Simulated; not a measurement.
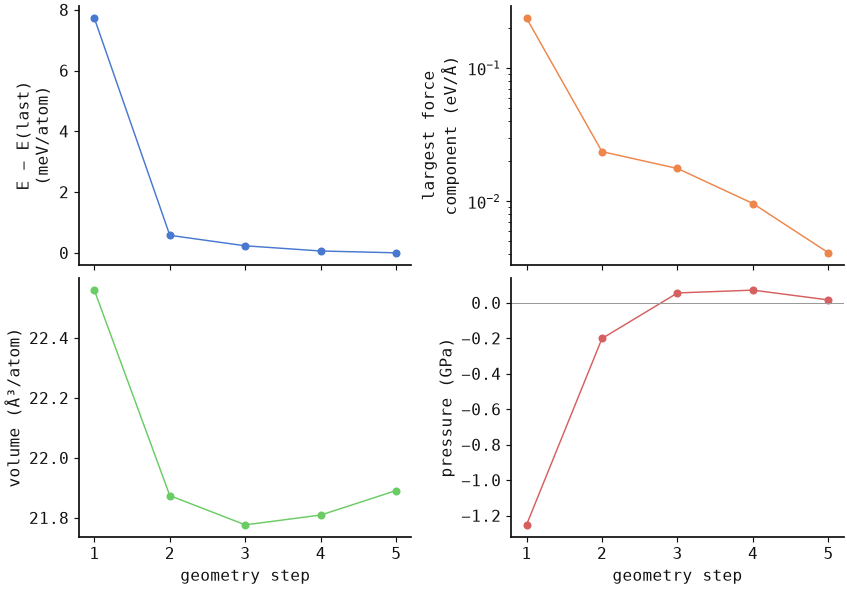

History of a geometry optimisation. KAg$_{2}$PS$_{4}$ (I-42m, 8 atoms in the cell); the program, DFT PBEsol, scalar-relativistic, plane waves, PAW; cutoff 420 eV, 6×6×6 k-mesh, Gaussian smearing of 0.02 eV. Atoms and cell relax. A closing SCF on a freshly chosen basis isn't drawn.

The optimisation met its thresholds at geometry 5, counting the start as the first. The energy fell by about 7.7 meV/atom from the first step to the last. The largest force component goes from about 0.24 eV/Å at the start to 4 × 10⁻³ eV/Å at the end. The volume shrinks from 22.56 to 21.89 Å³ per atom (−3.0 %), overshooting to 21.78 at step 3, as the pressure goes from −1.3 GPa to about 0 GPa.

Cost: the PBEsol cell relaxation behind this (8 atoms in its input) took 26 s on 4 threads (processor not recorded). The program was a development build.
